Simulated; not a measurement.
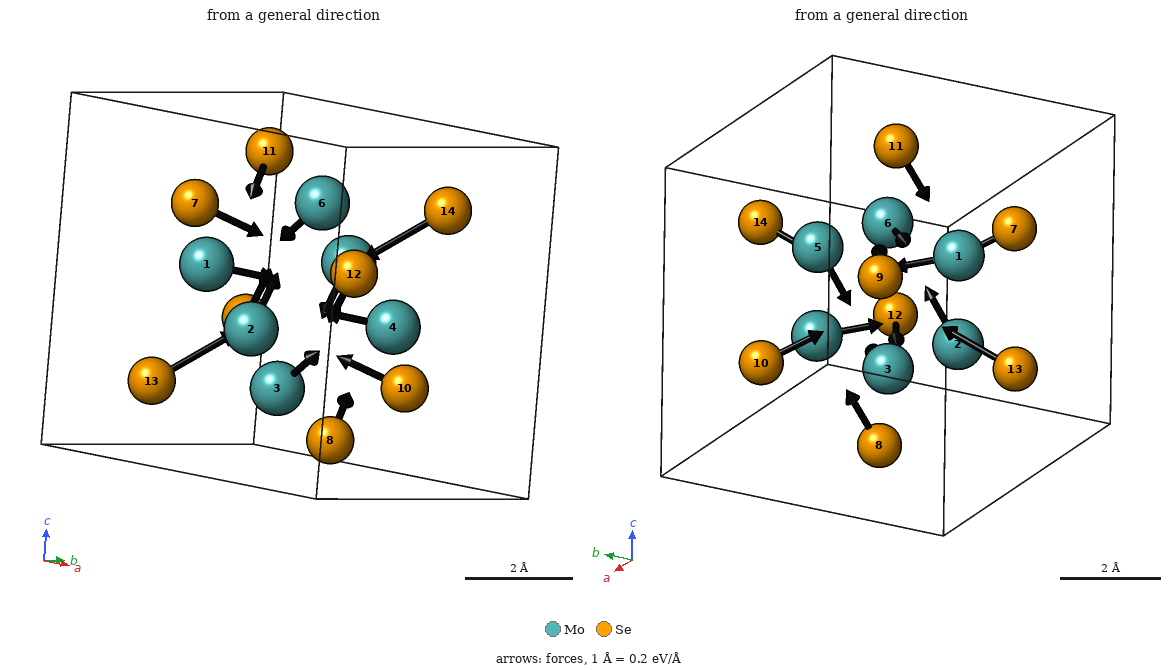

Crystal structure, spheres-only style, seen from two general directions. The edges of the simulation cell are marked. The arrows are the computed forces on the atoms.

System: Mo3Se4. The calculation: DFT PBEsol, scalar-relativistic, plane waves, PAW, with a plane-wave cutoff of 420 eV, k-grid 6×6×6, Gaussian smearing of 0.1 eV, no spin polarisation.

Question: Would an optimiser stop at this geometry?

Answer: No. The atoms still feel forces of up to about 0.29 eV/Å, far above a usual threshold of 0.01 to 0.03 eV/Å.

Question: Identify the atom with the maximum force.

Answer: Se13 and Se14, about 0.29 eV/Å.

It derives from a structure as deposited in the Crystallography Open Database. Earlier steps of the study, as a rule a relaxation of our own, may have changed the cell and positions, so they can lie some per cent off the listed ones. It went into a calculation with the program.

Cost: the PBEsol single point behind this (14 atoms in its input) took 37 s on 4 threads of Intel Xeon Platinum 8488C (Sapphire Rapids), with a peak memory of 1.7 GiB. The host was shared, and the program was a development build.
